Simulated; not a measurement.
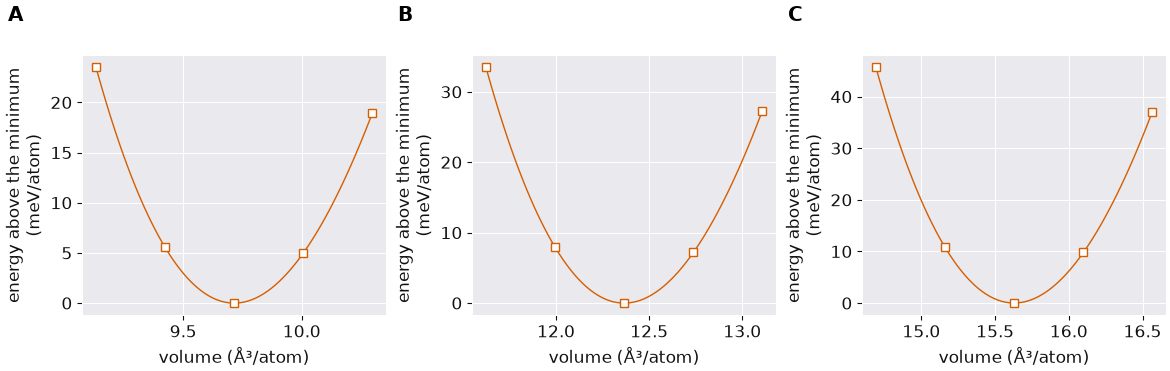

Each panel shows the energy above the minimum against volume for one of these solids: NbRh, P4/mmm (No. 123); TaCuN₂, R-3m (No. 166); ZnO, Fm-3m (No. 225).

Calculation: third-order Birch-Murnaghan fit to density functional energies at scaled volumes of the given relaxed cell, shape and atoms relaxed at each volume (as far as symmetry leaves them free); energies count from the fitted minimum; plane waves with PAW datasets, Γ-centred k mesh. Level: r2SCAN, no spin polarisation.

Which panel belongs to which solid?

A is ZnO (energy above the minimum from 0.0 meV/atom to 23.5 meV/atom, V0 9.715 Å³/atom, B0 193 GPa); B is TaCuN₂ (energy above the minimum from 0.0 meV/atom to 33.5 meV/atom, V0 12.37 Å³/atom, B0 217 GPa); C is NbRh (energy above the minimum from 0.0 meV/atom to 45.7 meV/atom, V0 15.63 Å³/atom, B0 234 GPa).

For TaCuN₂, limits of the calculation: a crossing between the sampled k points may be missed.

Timing: 15 of the runs behind this (inputs of 2 to 4 atoms) took 1.2 s to 2.7 min of wall time each (median 75 s), on one thread of various AMD EPYC and Intel Xeon processors. The hosts were shared with other jobs. The program was a development build.
